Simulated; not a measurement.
# Mending a single-point calculation on Cu

System: Cu (P-1, 2 atoms in the cell, total charge +0.5).
Method of run 1: DFT, PBEsol, plane waves, PAW, no spin polarisation.

The structure derives from a Materials Project entry. Some settings of this run were made unusual or wrong on purpose. Text and figures count atoms from 1; the logs count them from 0 in places.

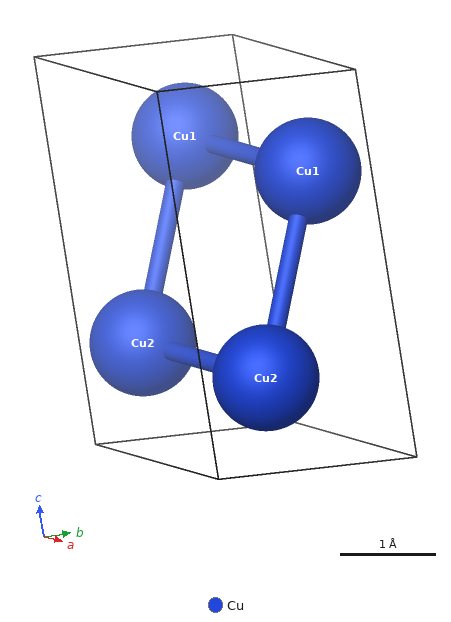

**Figure 1.** The structure (ball-and-stick view of the cell of the calculation, set on other vectors, seen at an oblique angle; atoms are numbered from 1 in the order of the input). An atom can appear more than once, as a periodic image.

**Input, run 1**
```yaml
crystal:
  lattice:
    - [1.2147975457, -3.9598457492, 0.0]
    - [1.2147975457, 3.9598457492, 0.0]
    - [0.0, 0.0, 2.4677050578]
  atoms:
    - { symbol: Cu, position: [0.1944943898, 0.943508401, 0.2819427089] }
    - { symbol: Cu, position: [0.8055056102, 0.056491599, 0.7180572911] }
basis:
  ecutwfc: 420
kpoints:
  mp_grid: { grid: [14, 14, 14] }
hamiltonian:
  xc: pbesol
scf:
  occupations: { method: gaussian, width: 0.15 }
  max_iter: 75
output:
  forces: true
  eigenvalues: true
  stress: true
total_charge: 0.5
```

Command:
```bash
dft run input.yaml --threads 2 --pin off --max-ram 5120MiB --backend cpu --events-out ev --progress --plain --runs-dir out
```

Hardware: 2 threads of Intel Xeon (Granite Rapids), 192 GiB of memory available, shared host.

**Output, shortened to warnings, some set-up lines, iterations and results (run 1)**
```
Basis set: ecut = 420 eV, 445 PW (Γ), exchange–correlation on 60×60×36 points (8 copies of the dense FFT grid, shifted against one another)
Symmetry: 2 space group operations
k-points: 1376 of 2744
Initial density: superposition of atomic densities (neutral atoms scaled as one to the charged cell's electrons: chi_scale 0, normalization atom), corrected by the library's trained network
[...]
SCF iter   1: F=—  HF=-13186.761888 eV  |F-HF|=—  |Δ(HF+E_count)|=         —  Δρ=2.28e-1  dr2=7.00e0  ethr=1.77e-3  ⟨swp⟩=5.1  Hψ=116451  notcnv=0
SCF iter   2: F=—  HF=-13185.290402 eV  |F-HF|=—  |Δ(HF+E_count)|=    1.47e0  Δρ=5.21e-2  dr2=4.95e-1  ethr=1.77e-3  ⟨swp⟩=2.9  Hψ=75715  notcnv=0  defer=381
SCF iter   3: F=—  HF=-13185.100728 eV  |F-HF|=—  |Δ(HF+E_count)|=   1.90e-1  Δρ=1.12e-2  dr2=2.48e-2  ethr=1.32e-3  ⟨swp⟩=2.0  Hψ=57117  notcnv=0  defer=381
SCF iter   4: F=—  HF=-13185.128386 eV  |F-HF|=—  |Δ(HF+E_count)|=   2.77e-2  Δρ=3.83e-3  dr2=1.10e-3  ethr=6.60e-5  ⟨swp⟩=2.0  Hψ=49865  notcnv=0  defer=379
SCF iter   5: F=—  HF=-13185.141590 eV  |F-HF|=—  |Δ(HF+E_count)|=   1.32e-2  Δρ=7.93e-4  dr2=2.13e-4  ethr=2.94e-6  ⟨swp⟩=2.0  Hψ=62709  notcnv=0  defer=341
SCF iter   6: F=—  HF=-13185.141983 eV  |F-HF|=—  |Δ(HF+E_count)|=   3.94e-4  Δρ=6.22e-4  dr2=5.90e-5  ethr=5.68e-7  ⟨swp⟩=2.0  Hψ=47082  notcnv=0  defer=341
SCF iter   7: F=—  HF=-13185.141973 eV  |F-HF|=—  |Δ(HF+E_count)|=   1.06e-5  Δρ=5.31e-5  dr2=2.80e-7  ethr=1.57e-7  ⟨swp⟩=2.1  Hψ=42169  notcnv=0  defer=341
SCF iter   8: F=—  HF=-13185.141973 eV  |F-HF|=—  |Δ(HF+E_count)|=   3.15e-8  Δρ=2.58e-5  dr2=1.03e-7  ethr=2.67e-10  ⟨swp⟩=6.1  Hψ=143043  notcnv=0
SCF iter   9: F=-13185.141973 eV  HF=-13185.141973 eV  |F-HF|=5.54e-9  |Δ(HF+E_count)|=   1.42e-8  Δρ=7.19e-6  dr2=8.00e-9  ethr=2.67e-10  ⟨swp⟩=3.7  Hψ=94177  notcnv=0
SCF 1 converged in 9 iterations: F = -13185.141973 eV  dr2 = 8.00e-9
SCF converged after 9 iterations
Free energy (F): -13185.141973 eV
Harris-Foulkes:  -13185.141973 eV  (|F-HF|=5.54e-9)
Internal energy: -13185.134878 eV  (E = F + TS)
E sigma→0 (E₀):  -13185.138425 eV
Entropy (-TS):   -0.007095 eV (-3.548 meV/atom)
Fermi energy:    15.658684 eV
--- Per-component energies (eV) ---
  E_band       = -740.384581
  E_kinetic    = 593.896169
  E_local      = -8204.600867  (includes V_loc(G=0)·N_el)
  E_nonlocal   = 773.757916
  E_hartree    = 3604.330281
  E_xc         = -173.288188
  E_vxc        = -224.523578  (∫ρ·V_xc dr)
  E_paw        = -3246.247840  (= ΣΔE_a)
  E_vpaw       = -887.564630  (= ΣTr[D̂ρ^β])
  E_aug_tail   = 0.000508  (compensation charges beyond the density's cutoff)
  E_ewald      = -6533.395259
  E_core_change = 0.412404  (= ΣΔE_core)
  E_smearing   = -0.007095  (= −TS)
  E_closure    = -0.000000  (closes the sum)
  E_deformation_potential = 11.285238  (in the stress; not in F)
  Σ components = -13185.141973   (vs F -13185.141973, Δ=0.00e0)
--- Forces (eV/Å), atoms counted from 1 ---
  atom   1  Cu     0.00369901    -0.74936663    -0.51150062
  atom   2  Cu    -0.00369901     0.74936663     0.51150062
  max |Σ_I F_I| component: 0.00e0 eV/Å
--- Stress (GPa, compression-positive) ---
        2.796455      -9.036435       0.010526
       -9.036434       9.938975       1.627401
        0.010526       1.627401       5.541528
  P = ⅓ Tr σ = 6.0923 GPa (60.923 kbar)
```

**What should be changed in this input?**

The input was spoiled on purpose: a charge that the system can't hold (`total_charge`). So large a charge makes the cell unphysical, and its energy depends on the uniform background. The program still converged; that alone doesn't make its numbers results for the intended system. The cell is charged and computed with a neutralising background, so its energy and pressure depend on the cell and aren't those of a real crystal.

A run of the same system that converges differs from this input as follows (lines with − go, lines with + come):
```diff
-  max_iter: 75
-total_charge: 0.5
```

**Output, shortened to warnings, some set-up lines, iterations and results (run 2)**
```
Basis set: ecut = 420 eV, 445 PW (Γ), exchange–correlation on 60×60×36 points (8 copies of the dense FFT grid, shifted against one another)
Symmetry: 2 space group operations
k-points: 1376 of 2744
Initial density: superposition of atomic densities (neutral atoms: chi_scale 0, normalization atom), corrected by the library's trained network
[...]
SCF iter   1: F=—  HF=-13177.128600 eV  |F-HF|=—  |Δ(HF+E_count)|=         —  Δρ=2.12e-2  dr2=5.51e-2  ethr=1.77e-3  ⟨swp⟩=5.0  Hψ=115947  notcnv=0
SCF iter   2: F=—  HF=-13177.116954 eV  |F-HF|=—  |Δ(HF+E_count)|=   1.16e-2  Δρ=4.97e-3  dr2=3.44e-3  ethr=1.45e-4  ⟨swp⟩=2.6  Hψ=58619  notcnv=0  defer=118
SCF iter   3: F=—  HF=-13177.116184 eV  |F-HF|=—  |Δ(HF+E_count)|=   7.70e-4  Δρ=1.41e-3  dr2=2.70e-4  ethr=9.05e-6  ⟨swp⟩=1.1  Hψ=31645  notcnv=0  defer=118
SCF iter   4: F=—  HF=-13177.116086 eV  |F-HF|=—  |Δ(HF+E_count)|=   9.79e-5  Δρ=1.06e-4  dr2=5.05e-6  ethr=7.10e-7  ⟨swp⟩=2.4  Hψ=45010  notcnv=0  defer=118
SCF iter   5: F=—  HF=-13177.116085 eV  |F-HF|=—  |Δ(HF+E_count)|=   6.03e-7  Δρ=4.68e-5  dr2=1.39e-7  ethr=1.33e-8  ⟨swp⟩=2.0  Hψ=45947  notcnv=0  defer=118
SCF iter   6: F=-13177.116086 eV  HF=-13177.116086 eV  |F-HF|=1.25e-8  |Δ(HF+E_count)|=   4.09e-7  Δρ=7.76e-6  dr2=3.75e-9  ethr=2.63e-10  ⟨swp⟩=5.7  Hψ=144514  notcnv=0
SCF 1 converged in 6 iterations: F = -13177.116086 eV  dr2 = 3.75e-9
SCF converged after 6 iterations
Free energy (F): -13177.116086 eV
Harris-Foulkes:  -13177.116086 eV  (|F-HF|=1.25e-8)
Internal energy: -13177.109634 eV  (E = F + TS)
E sigma→0 (E₀):  -13177.112860 eV
Entropy (-TS):   -0.006451 eV (-3.226 meV/atom)
Fermi energy:    16.461331 eV
--- Per-component energies (eV) ---
  E_band       = -728.363337
  E_kinetic    = 601.392125
  E_local      = -8213.154732  (includes V_loc(G=0)·N_el)
  E_nonlocal   = 783.913964
  E_hartree    = 3615.160586
  E_xc         = -178.241062
  E_vxc        = -231.036473  (∫ρ·V_xc dr)
  E_paw        = -3253.198170  (= ΣΔE_a)
  E_vpaw       = -899.802846  (= ΣTr[D̂ρ^β])
  E_aug_tail   = 0.000509  (compensation charges beyond the density's cutoff)
  E_ewald      = -6533.395259
  E_core_change = 0.412404  (= ΣΔE_core)
  E_smearing   = -0.006451  (= −TS)
  E_closure    = -0.000000  (closes the sum)
  Σ components = -13177.116086   (vs F -13177.116086, Δ=0.00e0)
--- Forces (eV/Å), atoms counted from 1 ---
  atom   1  Cu     0.00064537    -0.74126239    -0.50786225
  atom   2  Cu    -0.00064537     0.74126239     0.50786225
  max |Σ_I F_I| component: 0.00e0 eV/Å
--- Stress (GPa, compression-positive) ---
       -2.242389      -8.431508      -0.004924
       -8.431507       5.893502       1.589803
       -0.004924       1.589802       1.165381
  P = ⅓ Tr σ = 1.6055 GPa (16.055 kbar)
```

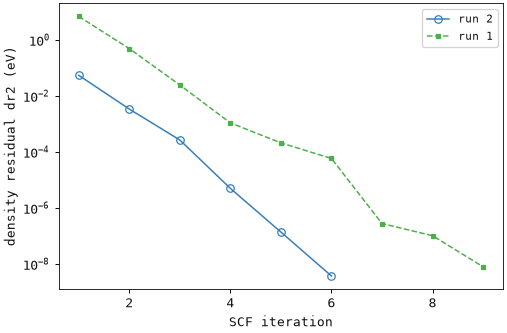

**Figure 2.** Convergence of the two runs: density residual dr2 against the SCF iteration. Run 2 takes 6 iterations in all, and run 1 takes 9.

**The two runs side by side**

| quantity | run 1 | run 2 |
| --- | --- | --- |
| outcome | converged | converged |
| free energy per atom (eV) | −6592.5710 | −6588.5580 |
| energy per atom, smearing taken to zero (eV) | −6592.5692 | −6588.5564 |
| gap on the mesh (eV) | 0.00 | 0.00 |
| pressure (GPa) | 6.09 | 1.61 |
| largest force (eV/Å) | 0.907 | 0.899 |
| SCF iterations | 9 | 6 |
| irreducible k-points | 1376 | 1376 |
| plane waves at Γ | 445 | 445 |
| wall time (shared host) | 13 s | 9.5 s |

The total energies belong to different systems, so their difference says nothing on which is more stable or more accurate. The pressure goes from 6.09 to 1.61 GPa. A charged cell is computed with a uniform neutralising background, so its energy and pressure depend on the cell and aren't those of a real crystal. The SCF takes 6 iterations against 9.
